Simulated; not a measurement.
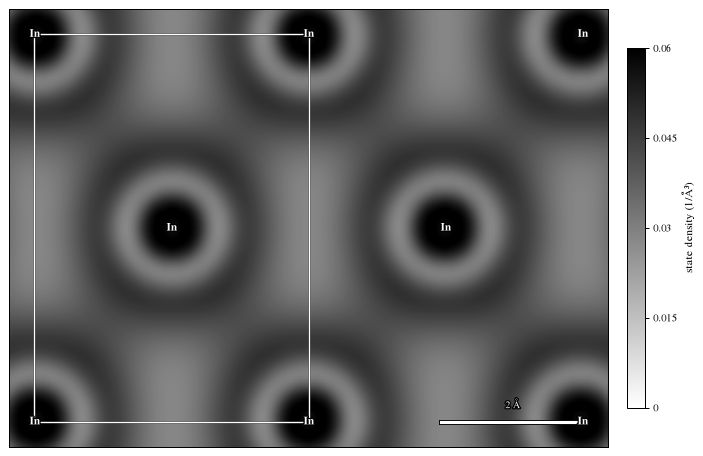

Figure 1: In. Density of the Kohn–Sham states from −0.25 to +0.25 eV about the Fermi level (the states at the Fermi level), scaled to one electron a cell: a map on the (110) plane of the conventional cell.

Space group Im-3m. The cell comes from a database of computed structures, not from a measurement.

These are results of DFT PBE, scalar-relativistic, plane waves, PAW, not measurements.

Core electrons are frozen (PAW), so the fields are smoothed inside the atomic spheres.

```xyz
2
Lattice="3.7651 0.0000 0.0000 0.0000 3.7651 0.0000 0.0000 0.0000 3.7651" Properties=species:S:1:pos:R:3 pbc="T T T"
In    0.0000    0.0000    0.0000
In    1.8825    1.8825    1.8825
```

Which atoms and orbitals make up these states?

Projected on a minimal set of atomic orbitals (Löwdin), they are In 5p (70 %) and In 5s (30 %).

Cost of the run: 3.1 s on 1 thread of Arm Neoverse N1, with other jobs on the host, peak memory 0.29 GiB.
